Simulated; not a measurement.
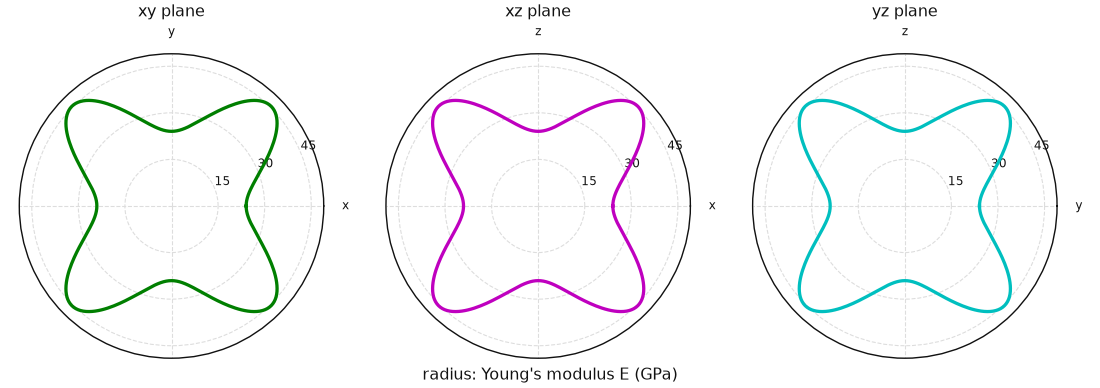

The picture above shows the Young's modulus as a function of direction in the xy, xz and yz planes.

How it was computed, with an electronic-structure code: plane-wave DFT, no spin polarisation; elastic constants in Voigt order on the axes of the given cell. Level: PBE.

Question: For which of these solids was it computed?
A. CdS, F-43m (No. 216), 24.8 Å³/atom
B. GaP, F-43m (No. 216), 20.2 Å³/atom
C. ZnS, F-43m (No. 216), 19.7 Å³/atom

Answer: A, CdS: E along x, y, z: 24, 24, 24 GPa. The others give: ZnS, E along x, y, z: 55.8, 55.8, 55.8 GPa; GaP, E along x, y, z: 97, 97, 97 GPa.

Cost: 3 timed runs behind this (PBE elastic-constant) took 7.9 to 42 s of wall time each, on 2 threads of Intel Xeon at 2.5 GHz (Skylake/Cascade Lake) or Intel Xeon at 2.7 GHz. Shared hosts; development build.
